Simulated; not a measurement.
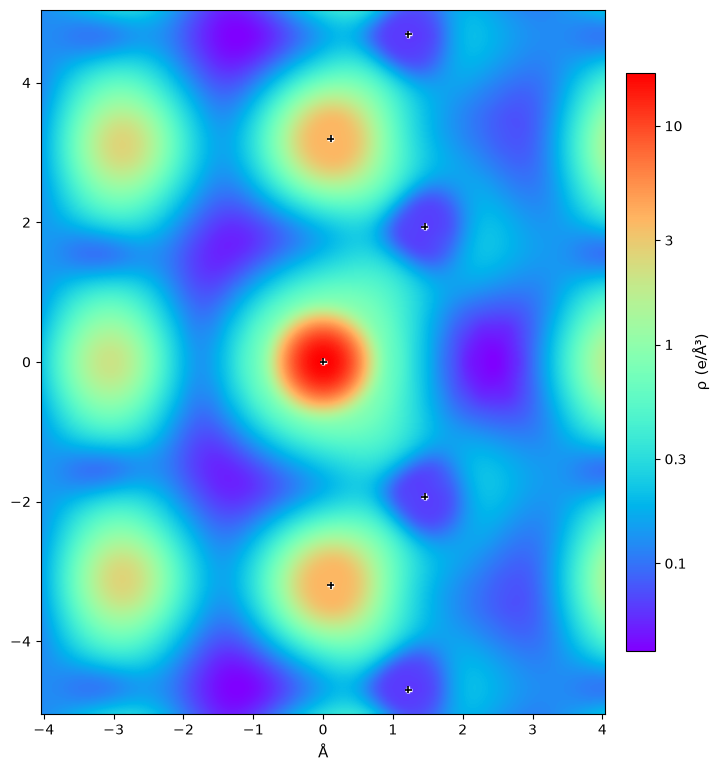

The valence electron density on a plane through atoms (crosses mark nuclei in the plane).

These are results of DFT PBE, scalar-relativistic, plane waves, PAW, not measurements.

Candidates:
A. ZrO2, a = 6.82 Å, b = 7.38 Å, c = 7.38 Å, α = 90.58°, β = 116.25°, γ = 116.25°. Space group P2₁/c; a structure from a database of computed crystals, not necessarily the ambient phase.
B. Hf6Si6SO23 (cell with a defect), a = 6.64 Å, b = 6.64 Å, c = 10.17 Å, α = 109.06°, β = 109.06°, γ = 90.00°. 
C. Al18TeN17 (cell with a defect), a = 7.39 Å, b = 7.39 Å, c = 7.39 Å, α = 78.93°, β = 78.93°, γ = 78.93°. Spin-polarised.

> Which system is this?

Candidate C: Al18TeN17 on the (110) plane of the calculation cell, which holds Al, Te and N. Al–N (1.85 Å): ρ at the midpoint is about 0.73 e/Å³. Al–Te (2.42 Å): the density is about 0.6 e/Å³ at the midpoint.

Wall times: PBE single point (24 atoms), 2.1 s; PBE relaxation (2 runs, 36 atoms), 43 to 48 s each. They ran on 8 threads of Arm Neoverse V1 or Arm Neoverse V2. The times give a sense of scale, and aren't a controlled comparison. The hosts were shared, so the times are rough. The program was a development build.
